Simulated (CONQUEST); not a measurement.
## A series of single points on AgCl

System: AgCl (Fm-3m, 4 atoms in the cell).
Method: Kohn-Sham DFT of a periodic cell, PBEsol, PseudoDojo NC PBEsol, no spin polarisation (CONQUEST 1.3).

The 7 runs differ only in the geometry, by an even scaling of the cell at fixed fractional positions. The structure derives from an entry of the Crystallography Open Database.

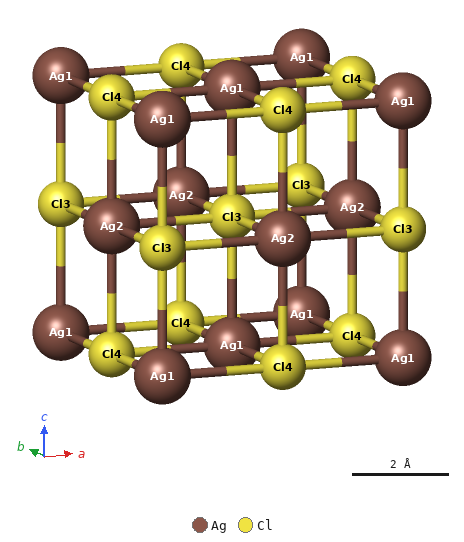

Figure 1. The structure of run 4 (ball-and-stick view of the cell 2 times as large as that of the calculation, set on its symmetry axes, seen slightly off an axis; atoms are numbered from 1 in the order of the input).

**Input of run 4**
```
IO.Title AgCl
IO.Coordinates coords.dat
IO.FractionalAtomicCoords T
IO.Iprint 2
IO.Iprint_init 1
General.NumberOfSpecies 2
General.PseudopotentialType hamann
AtomMove.TypeOfRun static
AtomMove.FullStress T
Grid.PointsAlongX 40
Grid.PointsAlongY 40
Grid.PointsAlongZ 60
DM.SolutionMethod diagon
Diag.MPMesh T
Diag.GammaCentred T
Diag.MPMeshX 7
Diag.MPMeshY 7
Diag.MPMeshZ 5
Diag.kT 0.00183747
minE.SCTolerance 1e-6
SC.MaxIters 100
IO.AtomChargeOutput T
%block ChemicalSpeciesLabel
1 107.870 Ag
2 35.450 Cl
%endblock
```

Command:
```bash
OMP_NUM_THREADS=1 Conquest
```

Lattice vectors (Å) and fractional positions of run 4:
```
   3.867874    0.000000    0.000000
   0.000000    3.867874    0.000000
   0.000000    0.000000    5.470000
Ag  0.000000  0.000000  0.000000
Ag  0.500000  0.500000  0.500000
Cl  0.000000  0.000000  0.500000
Cl  0.500000  0.500000  0.000000
```

Run 6 has the same physical settings and fractional positions; its lattice vectors (Å) are:
```
   3.918773    0.000000    0.000000
   0.000000    3.918773    0.000000
   0.000000    0.000000    5.541982
```

**Results, with one run withheld**

```tsv
run	volume per atom (Å³)	free energy per atom, from the lowest run given (meV)	pressure (GPa)	gap on the mesh (eV)
1	19.231	19.78	4.71	1.04
2	19.640	10.33	2.99	1.02
3	20.049	3.94	1.93	1.01
4	20.458	0.52	0.79	1.01
5	20.868	0.00	−0.43	1.01
6	21.277	?	?	?
7	21.686	6.70	−2.15	1.00
```

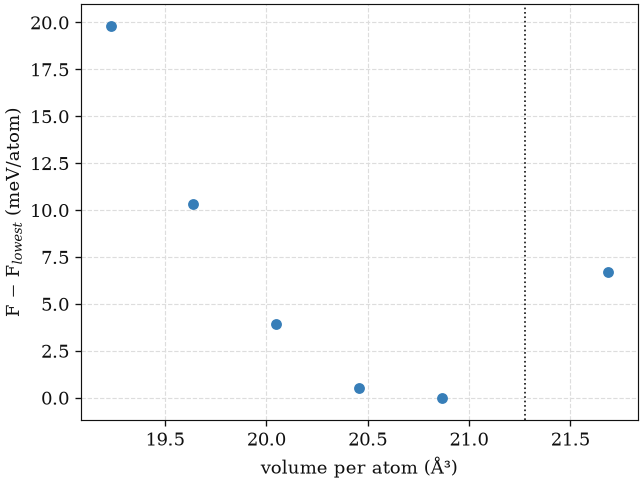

Figure 2. Free energy per atom of the runs given; the dotted line marks run 6.

Estimate the energy of run 6 from the others.

A cubic polynomial in V^(−2/3) (the Birch–Murnaghan form), fitted to the 6 runs given, misses them by at most 0.03 meV per atom. With x = V^(−2/3) − 0.13440 Å⁻², it reads F = 1.553 + 1712.8 x + 4.2523e+05 x² − 3.8508e+06 x³ (meV per atom). At run 6 it gives 2.07 meV per atom, and the run itself gives 2.17. The slope of the fit gives a pressure −dF/dV of −1.33 GPa there, and the run prints −1.27 GPa. The two needn't agree exactly: the fit is approximate, and the printed stress carries an error of its own. The fit has its minimum at 20.748 Å³ per atom, where V d²F/dV² gives 53.9 GPa: the bulk modulus at this level, since symmetry fixes the shape and the positions. The gap on the mesh lies between 1.00 eV (run 6) and 1.04 eV (run 1); run 6 has 1.00 eV. These are gaps of this functional on this mesh, which can miss the band edges; they aren't the measured gap.

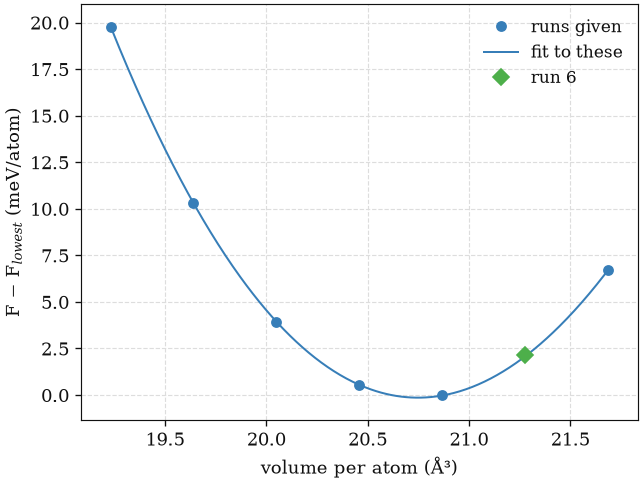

Figure 3. The fit and the withheld run.

**Some lines of the output (run 6)**
```
[...]
          Free Energy (E-TS)               :      -342.551522736642539 Ha
          DFT Total Energy                 :      -342.528728049179335 Ha
          DFT Total Energy                 :      -342.541237155808801 Ha
          Free Energy (E-TS)               :      -342.542565305717403 Ha
          DFT Total Energy                 :      -342.542496591968302 Ha
          Free Energy (E-TS)               :      -342.542509789139388 Ha
          DFT Total Energy                 :      -342.542509548103908 Ha
          Free Energy (E-TS)               :      -342.542509701886786 Ha
          DFT Total Energy                 :      -342.542509639456739 Ha
          Free Energy (E-TS)               :      -342.542509674317273 Ha
          DFT Total Energy                 :      -342.542509642676237 Ha
      | Free Energy as E-TS      =      -342.542509674317273 Ha
      |* DFT total energy        =      -342.542509642676237 Ha
    force: Average pressure:     -1.26560139 GPa
```

Notes: With a small basis of atomic orbitals these values can differ much from converged plane-wave results.

Cost: 7 timed runs behind this (PBEsol equation of state) took 51 to 63 s of wall time each (median 61 s), on one thread of AMD EPYC 7R43 (Zen 3). The hosts were shared with other jobs, which can slow a run.
